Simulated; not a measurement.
```xyz
7
Lattice="4.0584 0.0000 0.0000 0.0000 4.0584 0.0000 0.0000 0.0000 24.7394" Properties=species:S:1:pos:R:3 pbc="T T T"
Sn    0.0000    0.0000    8.5000
S     2.0292    2.0292    8.5000
Sn    2.0292    2.0292   11.2611
S     0.0000    0.0000   11.1659
Sn    0.0000    0.0000   14.2598
S     2.0292    2.0292   14.0070
Co    0.0000    0.0000   16.7533
```

Spin-polarised.

All numbers below come from an electronic-structure code, DFT PBEsol, scalar-relativistic, plane waves, PAW.

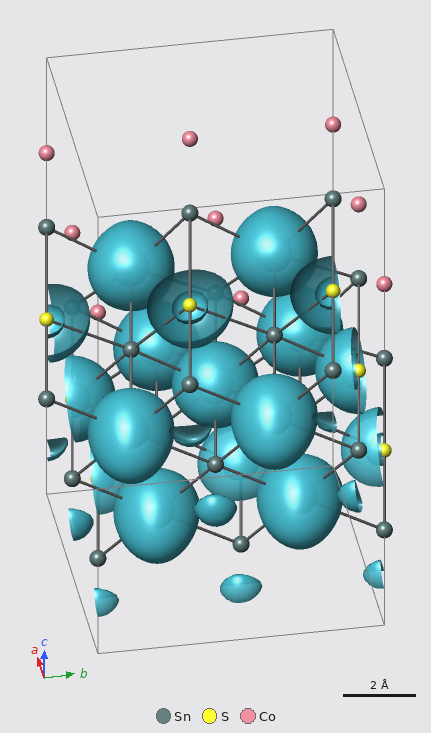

CoSn3S3 (slab). Isosurface of the ELF at 0.65 (cyan), seen at an oblique angle. Core shells and regions of very low density are left out. Sticks mark near contacts.

Identify the bonds, lone pairs and shells in this picture.

The ELF exceeds this value in one lobe on Sn, pointing away from the bonds (non-bonding electrons) and three regions wrapped around S (the valence shell of each), counted in one cell of 7 atoms. Counts are for one cell; the picture repeats the cell along the surface.

Values along some short contacts:
Co–Sn (2.49 Å): the ELF is about 0.40 at the midpoint. Sn–S (2.67 Å): the ELF peaks at about 0.85 in the valence shell of S, 0.9 Å from its nucleus, and is about 0.50 at the midpoint.

Time and hardware: the PBEsol relaxation behind this (7 atoms in its input) needed 1.9 min of wall time on 2 threads of AMD EPYC 7R32 (Zen 2), with a peak memory of 0.9 GiB. The command was `dft run input.yaml --threads 2 --pin off --max-ram 5120MiB --backend cpu --events-out ev --progress --plain --runs-dir out`. The host was shared, and the program was a development build.
